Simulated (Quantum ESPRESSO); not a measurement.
## Electronic-structure run of WS2 (part 2 of 2)

Continued. System: WS2 (P6₃/mmc, 6 atoms in the cell). Method: Kohn-Sham DFT of a periodic cell, PBEsol, GBRV 1.5 PBEsol, no spin polarisation (Quantum ESPRESSO 7.5); cutoff 761.92 eV, 10×10×3 k-mesh, fermi-dirac of 0.05 eV. The structure derives from an entry of the Crystallography Open Database.

Geometry of the input (Å; fractional positions):
```
3.1800  0.0000  0.0000
-1.5900  2.7540  0.0000
0.0000  0.0000  12.5000
W  0.6667  0.3333  0.7500
W  0.3333  0.6667  0.2500
S  0.6667  0.3333  0.3750
S  0.3333  0.6667  0.8750
S  0.6667  0.3333  0.1250
S  0.3333  0.6667  0.6250
```

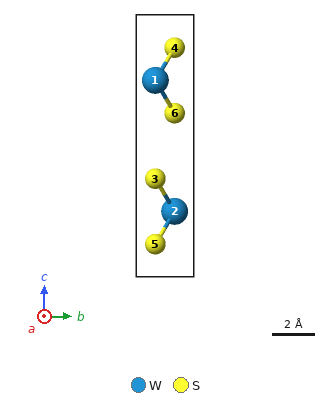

Figure 1. The input geometry (ball-and-stick view of the cell of the calculation, along the a axis; atoms are numbered from 1 in the order of the input). An atom can appear more than once, as a periodic image.

### What the program printed, continued
```
   -63.4273 -63.4273 -27.6755 -27.6755 -27.5159 -27.5159 -27.5159 -27.5159
    -4.3407  -4.1539  -2.7540  -2.3904   3.6721   4.6036   7.4983   7.6493
     7.6493   7.6606   7.6606   8.8875   8.8875   8.9301   8.9301   9.6395
    10.0630  11.1865  13.4278  13.4278  13.4351  13.4351  13.5436  13.5436
    13.6978  13.6978  15.7004  15.9547

          k = 0.0000 0.0000 0.1129 (  5210 PWs)   bands (ev):

   -63.4273 -63.4273 -27.6755 -27.6755 -27.5159 -27.5159 -27.5159 -27.5159
    -4.2999  -4.2074  -2.6584  -2.4777   3.8671   4.3203   7.6521   7.6521
     7.6577   7.6577   7.9383   8.8582   8.8981   8.8981   8.9194   8.9194
    10.6310  11.0542  13.4255  13.4255  13.4272  13.4272  13.5880  13.5880
    13.6630  13.6630  15.7682  15.8955

          k = 0.0000 0.1537 0.0000 (  5219 PWs)   bands (ev):

   -63.4257 -63.4257 -27.6696 -27.6695 -27.5490 -27.5490 -27.5236 -27.5236
    -4.1747  -3.9881  -2.6855  -2.3378   3.8691   4.7986   7.2250   7.2282
     7.2479   7.8080   7.8263   8.3002   8.6312   8.6795   8.9600   9.8312
    10.0667  10.8752  13.2091  13.2848  13.3781  13.3836  13.4616  13.5632
    13.7077  13.7607  16.4458  16.6829

          k = 0.0000 0.1537 0.1129 (  5217 PWs)   bands (ev):

   -63.4257 -63.4257 -27.6696 -27.6695 -27.5490 -27.5490 -27.5236 -27.5236
    -4.1341  -4.0419  -2.5932  -2.4205   4.0595   4.5091   7.2304   7.2415
     7.5961   7.8124   7.8215   8.1365   8.6434   8.6675   9.0103   9.3050
    10.5144  10.7972  13.2473  13.2819  13.3876  13.4211  13.4327  13.5072
    13.7318  13.7546  16.5050  16.6242

          k = 0.0000 0.3074 0.0000 (  5206 PWs)   bands (ev):

   -63.4215 -63.4215 -27.6539 -27.6539 -27.6348 -27.6348 -27.5437 -27.5437
    -3.7115  -3.5287  -2.4948  -2.1935   4.3747   5.2583   6.3269   6.4154
     6.6537   7.3557   8.0856   8.1430   8.2265   8.2665   8.7823   9.5870
     9.8881  10.0835  12.5892  13.0990  13.2965  13.3268  13.4155  13.7347
    14.2895  14.4356  17.6303  18.0206

          k = 0.0000 0.3074 0.1129 (  5215 PWs)   bands (ev):

   -63.4215 -63.4215 -27.6539 -27.6539 -27.6348 -27.6348 -27.5437 -27.5437
    -3.6724  -3.5823  -2.4125  -2.2632   4.5451   4.9641   6.3410   6.3765
     6.9476   7.2656   8.0971   8.1246   8.2405   8.2593   8.8925   9.2517
    10.0233  10.0797  12.7679  13.0979  13.1436  13.2415  13.5647  13.6885
    14.3318  14.4040  17.6929  17.8845

          k = 0.0000 0.4612 0.0000 (  5236 PWs)   bands (ev):

   -63.4162 -63.4162 -27.7392 -27.7392 -27.6345 -27.6345 -27.5683 -27.5683
    -3.0597  -2.8937  -2.2294  -2.0009   4.6755   5.0843   5.7001   5.9990
     6.2526   6.4165   7.5559   7.6197   8.4636   8.7261   8.8090   9.0909
     9.3021   9.5111  12.6735  13.0033  13.1653  13.5133  13.7460  14.4294
    14.7693  15.0435  17.3125  17.7171

          k = 0.0000 0.4612 0.1129 (  5222 PWs)   bands (ev):

   -63.4162 -63.4162 -27.7392 -27.7392 -27.6345 -27.6345 -27.5683 -27.5683
    -3.0251  -2.9439  -2.1638  -2.0513   4.7680   4.9717   5.7359   5.8629
     6.3745   6.4311   7.5710   7.6029   8.5772   8.7477   8.7891   8.8709
     9.3970   9.4813  12.8543  13.0396  13.1200  13.2274  14.0057  14.3009
    14.8422  14.9788  17.2792  17.4281

          k = 0.0000 0.6149 0.0000 (  5250 PWs)   bands (ev):

   -63.4120 -63.4120 -27.8222 -27.8222 -27.6187 -27.6187 -27.5882 -27.5882
    -2.4251  -2.3008  -1.9763  -1.8378   4.1709   4.4100   5.4543   5.7005
     5.7788   6.4149   7.1970   7.2644   8.3117   8.6936   9.0775   9.2153
     9.2301   9.5187  13.2025  13.2601  13.2867  13.7266  14.1269  14.9225
    15.0126  15.3971  15.9391  16.9065

          k = 0.0000 0.6149 0.1129 (  5233 PWs)   bands (ev):

   -63.4120 -63.4120 -27.8222 -27.8222 -27.6187 -27.6187 -27.5882 -27.5882
    -2.4001  -2.3399  -1.9336  -1.8664   4.2257   4.3449   5.4659   5.5390
     6.0466   6.3136   7.2131   7.2468   8.3767   8.5555   9.1124   9.1813
     9.3398   9.4719  13.2209  13.2627  13.3582  13.5723  14.3420  14.7103
    15.1087  15.3004  16.1111  16.5640

          k = 0.0000-0.7686 0.0000 (  5240 PWs)   bands (ev):

   -63.4103 -63.4103 -27.8536 -27.8536 -27.6127 -27.6127 -27.5958 -27.5958
    -2.1365  -2.0517  -1.8592  -1.7822   3.8783   4.1184   5.2407   5.4282
     5.7858   6.3798   7.0718   7.1402   8.3300   8.5018   9.1898   9.3534
     9.5008   9.6665  13.3753  13.4139  13.7208  13.9530  14.2483  15.0364
    15.0781  15.2946  15.5048  15.8145

          k = 0.0000-0.7686 0.1129 (  5240 PWs)   bands (ev):

   -63.4103 -63.4103 -27.8536 -27.8536 -27.6127 -27.6127 -27.5958 -27.5958
    -2.1193  -2.0782  -1.8346  -1.7975   3.9337   4.0535   5.2571   5.3297
     5.9934   6.2695   7.0882   7.1223   8.3600   8.4434   9.2308   9.3126
     9.5520   9.6329  13.3836  13.4028  13.7951  13.9096  14.3783  14.7368
    15.1814  15.3940  15.4463  15.7716

          k = 0.1331 0.2306 0.0000 (  5221 PWs)   bands (ev):

   -63.4228 -63.4228 -27.6587 -27.6587 -27.6061 -27.6061 -27.5399 -27.5399
    -3.8597  -3.6750  -2.5555  -2.2389   4.2287   5.1459   6.5990   6.6267
     6.8681   7.7254   8.0084   8.0735   8.0954   8.1141   9.0721   9.8083
     9.9885  10.3344  12.6551  13.1523  13.1641  13.2539  13.4255  13.5109
    14.2278  14.3550  17.4962  17.8286

          k = 0.1331 0.2306 0.1129 (  5213 PWs)   bands (ev):

   -63.4228 -63.4228 -27.6587 -27.6587 -27.6061 -27.6061 -27.5399 -27.5399
    -3.8200  -3.7289  -2.4699  -2.3128   4.4080   4.8451   6.6038   6.6187
     7.1902   7.6019   8.0189   8.0543   8.0981   8.1031   9.1473   9.4399
    10.2116  10.3153  12.7923  13.0259  13.2142  13.2769  13.4270  13.4641
    14.2633  14.3264  17.5722  17.7397

          k = 0.1331 0.3843 0.0000 (  5210 PWs)   bands (ev):

   -63.4180 -63.4180 -27.6953 -27.6953 -27.6412 -27.6412 -27.5680 -27.5680
    -3.2986  -3.1240  -2.3246  -2.0670   4.7299   5.4138   5.8716   6.0956
     6.3639   6.8171   7.2784   7.5413   8.3547   8.3913   8.9829   9.4371
     9.6562   9.7195  12.3154  12.9986  13.1139  13.3337  13.6312  13.8477
    14.7839  15.1062  18.1825  18.2216

          k = 0.1331 0.3843 0.1129 (  5217 PWs)   bands (ev):

   -63.4180 -63.4180 -27.6953 -27.6953 -27.6412 -27.6412 -27.5680 -27.5680
    -3.2619  -3.1762  -2.2521  -2.1249   4.8691   5.2040   5.8817   5.9512
     6.6342   6.7953   7.3368   7.4784   8.3636   8.3815   9.0476   9.2605
     9.6909   9.7175  12.4964  12.8250  13.1686  13.3026  13.6876  13.8010
    14.8676  15.0280  18.1049  18.1291

          k = 0.1331 0.5380 0.0000 (  5221 PWs)   bands (ev):

   -63.4133 -63.4133 -27.7829 -27.7829 -27.6236 -27.6236 -27.5964 -27.5964
    -2.6416  -2.4971  -2.0571  -1.8805   4.5526   4.8014   5.7063   5.8042
     5.8933   6.4085   6.9773   7.2637   8.3312   8.4247   8.6610   8.9297
     9.5583   9.6535  12.5675  13.2037  13.4121  13.6855  13.7960  14.4803
    14.9645  15.5317  16.8900  17.8156

          k = 0.1331 0.5380 0.1129 (  5227 PWs)   bands (ev):

   -63.4133 -63.4133 -27.7829 -27.7829 -27.6236 -27.6236 -27.5964 -27.5964
    -2.6123  -2.5421  -2.0042  -1.9179   4.6114   4.7362   5.6830   5.7196
     6.0755   6.2952   7.0906   7.2270   8.3418   8.3854   8.7137   8.8411
     9.5931   9.6377  12.7142  13.0242  13.4424  13.5416  14.0661  14.3592
    15.0925  15.3709  17.0375  17.4412

          k = 0.1331 0.6917 0.0000 (  5239 PWs)   bands (ev):

   -63.4103 -63.4103 -27.8363 -27.8363 -27.6138 -27.6138 -27.6127 -27.6127
    -2.1513  -2.0591  -1.8573  -1.7661   4.1031   4.3315   5.2479   5.3397
     5.8601   6.4330   6.9737   7.1383   8.3642   8.3765   8.5499   8.6237
     9.7515   9.9431  13.1509  13.3706  13.6892  13.9509  14.2726  14.7054
    15.0230  15.4565  15.7752  16.3997

          k = 0.1331 0.6917 0.1129 (  5234 PWs)   bands (ev):

   -63.4103 -63.4103 -27.8363 -27.8363 -27.6138 -27.6138 -27.6127 -27.6127
    -2.1329  -2.0884  -1.8282  -1.7843   4.1562   4.2703   5.2535   5.2915
     6.0145   6.2840   7.0534   7.1286   8.3653   8.4052   8.5196   8.5743
     9.8095   9.9032  13.2046  13.3136  13.7320  13.8439  14.4834  14.7751
    14.9104  15.1858  16.0126  16.3441

          k = 0.2663 0.4612 0.0000 (  5209 PWs)   bands (ev):

   -63.4138 -63.4138 -27.7569 -27.7569 -27.6255 -27.6255 -27.6107 -27.6107
    -2.7225  -2.5713  -2.0848  -1.8936   4.8310   5.0630   5.8966   5.9126
     6.0355   6.3164   6.5850   7.2169   7.8929   7.9416   9.0235   9.0665
     9.6725   9.6891  12.2646  13.1463  13.4358  13.4550  13.7328  14.1219
    15.1309  15.7303  17.7273  18.3344

          k = 0.2663 0.4612 0.1129 (  5220 PWs)   bands (ev):

   -63.4138 -63.4138 -27.7569 -27.7569 -27.6255 -27.6255 -27.6107 -27.6107
    -2.6917  -2.6182  -2.0281  -1.9345   4.8951   5.0140   5.8675   5.8692
     6.0752   6.1581   6.8765   7.1472   7.8964   7.9212   9.0054   9.0230
     9.6801   9.6882  12.4470  12.8412  13.4951  13.5674  13.7891  14.0224
    15.2786  15.5745  17.8419  18.1245

          k = 0.2663 0.6149 0.0000 (  5228 PWs)   bands (ev):

   -63.4103 -63.4103 -27.7999 -27.7999 -27.6515 -27.6515 -27.6127 -27.6127
    -2.1743  -2.0714  -1.8525  -1.7416   4.5863   4.7462   5.1989   5.2864
     6.1243   6.5061   6.6977   7.2170   7.2984   7.5390   8.5239   8.7640
     9.8651   9.9799  12.7380  13.2689  13.6195  13.7356  13.9653  14.4883
    15.2295  15.9593  16.7556  17.5068

          k = 0.2663 0.6149 0.1129 (  5241 PWs)   bands (ev):

   -63.4103 -63.4103 -27.7999 -27.7999 -27.6515 -27.6515 -27.6127 -27.6127
    -2.1541  -2.1048  -1.8172  -1.7638   4.6271   4.7078   5.2171   5.2616
     6.1606   6.3108   6.9281   7.1397   7.3896   7.5041   8.5445   8.6691
     9.9004   9.9567  12.8550  13.1085  13.6898  13.7301  14.0710  14.3398
    15.3772  15.7200  16.9995  17.3894

          k = 0.2663 0.7686 0.0000 (  5245 PWs)   bands (ev):

   -63.4090 -63.4090 -27.8149 -27.8149 -27.6684 -27.6684 -27.6078 -27.6078
    -1.9294  -1.8717  -1.7427  -1.6893   4.4675   4.6528   4.9216   4.9991
     6.0182   6.4352   6.8879   7.2239   7.2421   7.4521   8.2547   8.5800
    10.0703  10.2864  12.8752  12.9152  13.6881  14.1525  14.1634  14.6400
    15.2525  15.9579  16.3816  16.6785

          k = 0.2663 0.7686 0.1129 (  5242 PWs)   bands (ev):

   -63.4090 -63.4090 -27.8149 -27.8149 -27.6684 -27.6684 -27.6078 -27.6078
    -1.9177  -1.8898  -1.7257  -1.6999   4.5120   4.6046   4.9402   4.9788
     6.0830   6.2725   7.0063   7.1504   7.3532   7.4744   8.2805   8.4528
    10.1299  10.2361  12.8865  12.9064  13.8413  14.0887  14.2261  14.4431
    15.3768  15.7087  16.5532  16.7410

          k = 0.3994 0.6917 0.0000 (  5261 PWs)   bands (ev):

   -63.4085 -63.4085 -27.7841 -27.7841 -27.7120 -27.7120 -27.6060 -27.6060
    -1.8454  -1.8042  -1.6946  -1.6538   4.7412   4.8720   4.9158   4.9739
     6.1981   6.2207   6.5819   6.8327   6.9415   7.2656   8.2478   8.4720
    10.2893  10.4548  12.5298  12.5512  13.3656  14.1916  14.4461  14.5199
    15.7667  16.1654  16.9453  17.0341

          k = 0.3994 0.6917 0.1129 (  5261 PWs)   bands (ev):

   -63.4085 -63.4085 -27.7841 -27.7841 -27.7120 -27.7120 -27.6060 -27.6060
    -1.8369  -1.8169  -1.6821  -1.6622   4.7681   4.8294   4.9456   4.9712
     6.2013   6.2028   6.5328   6.6232   7.2304   7.3633   8.2225   8.3525
    10.3279  10.4101  12.5353  12.5453  13.5790  14.0413  14.3830  14.4920
    15.7932  15.9929  17.1968  17.2328

     the Fermi energy is    11.6691 ev

!    total energy              =    -414.53203567 Ry
     estimated scf accuracy    <          2.7E-10 Ry
     smearing contrib. (-TS)   =      -0.00000005 Ry
     internal energy E=F+TS    =    -414.53203562 Ry

     The total energy is F=E-TS. E is the sum of the following terms:
     one-electron contribution =    -170.64121006 Ry
     hartree contribution      =     106.01023841 Ry
     xc contribution           =    -115.60479644 Ry
     ewald contribution        =    -234.29626753 Ry

     convergence has been achieved in  11 iterations

     negative rho (up, down):  1.325E-01 0.000E+00

     Forces acting on atoms (cartesian axes, Ry/au):

     atom    1 type  1   force =    -0.00000000   -0.00000000    0.00000000
     atom    2 type  1   force =     0.00000000    0.00000000    0.00000000
     atom    3 type  2   force =     0.00000000   -0.00000000   -0.00481401
     atom    4 type  2   force =     0.00000000    0.00000000   -0.00481401
     atom    5 type  2   force =     0.00000000   -0.00000000    0.00481401
     atom    6 type  2   force =     0.00000000   -0.00000000    0.00481401

     Total force =     0.009628     Total SCF correction =     0.000046

     Computing stress (Cartesian axis) and pressure

     negative rho (up, down):  1.325E-01 0.000E+00
          total   stress  (Ry/bohr**3)                   (kbar)     P=      -25.19
  -0.00022722  -0.00000000   0.00000000          -33.43       -0.00        0.00
  -0.00000000  -0.00022722   0.00000000           -0.00      -33.43        0.00
  -0.00000000  -0.00000000  -0.00005933           -0.00       -0.00       -8.73

=------------------------------------------------------------------------------=
   JOB DONE.
=------------------------------------------------------------------------------=
```

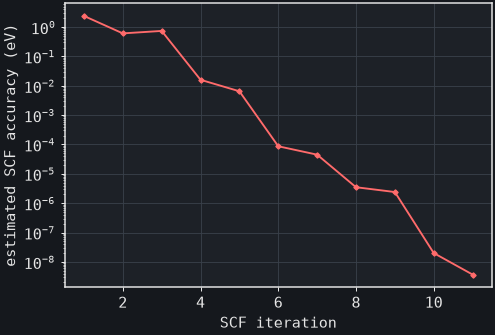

Figure 2. Convergence of the self-consistent field: estimated SCF accuracy against the iteration. The field takes 11 iterations in all.

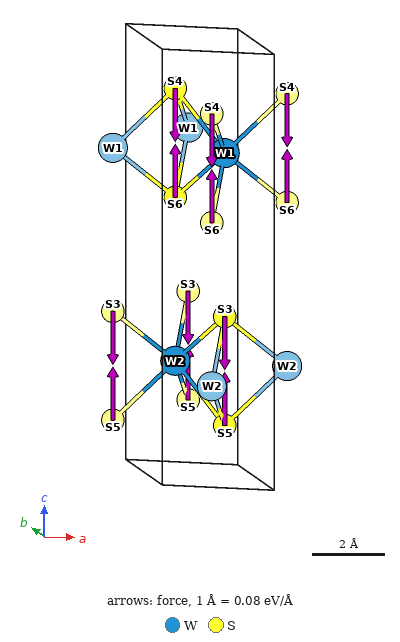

Figure 3. Forces on the atoms as pink arrows (ball-and-stick view of the cell of the calculation, seen slightly off an axis; neighbours outside the cell are drawn fainter; atoms are numbered from 1 in the order of the input). The largest act on all 4 S atoms (0.12 eV/Å). The geometry is not a stationary point of this energy.

The PBEsol band structure behind this (6 atoms in its input) took 1.7 min of wall time on 2 MPI ranks of AMD EPYC 9R45 (Zen 5). The host was shared, so the time is rough.
